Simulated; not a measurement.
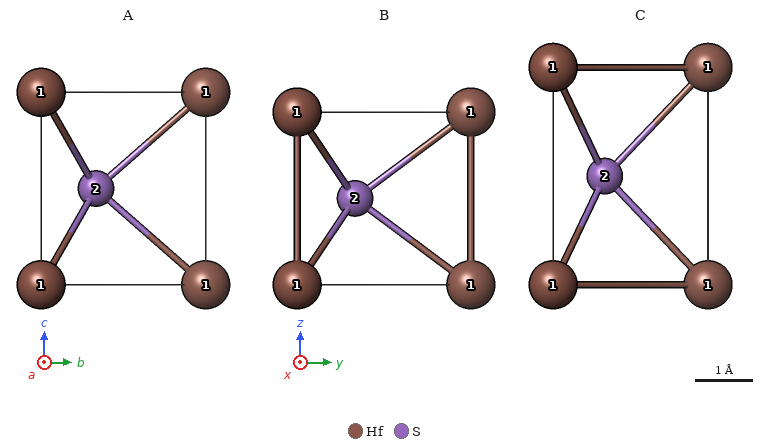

Energy scan for a crystal of HfS (P-6m2), in which the ratio of the cell's length along z to its lengths across, counted as 1 for the reference, is changed at fixed volume (a c/a path), with the atoms kept at their fractional coordinates. x, y and z are the Cartesian axes of the input. Style: ball-and-stick. Shown: the cell of the calculation, along the a axis.

Method: DFT PBE, scalar-relativistic, plane waves, PAW. Settings: plane-wave cutoff 420 eV; k-point mesh 18 × 18 × 16; occupations gaussian; smearing width 0.15 eV; no spin polarisation. Energies (free energies at the smearing named) are counted from the cell as listed in its source, which wasn't relaxed.

> Order these geometries by energy, lowest first.

Lowest first: A (the relative ratio 1.00, 0.0 meV/atom), B (the relative ratio 0.85, 174.4 meV/atom), C (the relative ratio 1.20, 186.3 meV/atom). Over the whole scan: of the computed points the lowest is at the relative ratio 1.00, 0.0 meV/atom. At the ends of the scan the energy is 174.4 meV/atom (0.85) and 186.3 meV/atom (1.20). The unrelaxed reference is under a pressure of 2.2 GPa. The distortion keeps the space group P-6m2. At the relative ratio 1.20 the cell of the drawing goes a 3.385 → 3.186 Å, b 3.385 → 3.186 Å, c 3.429 → 3.872 Å.

Run times: 5 of the runs behind this (PBE single point; inputs of 2 atoms) needed 21 to 26 s of wall time each (median 22 s), on one thread (processor not recorded). The program was a development build.
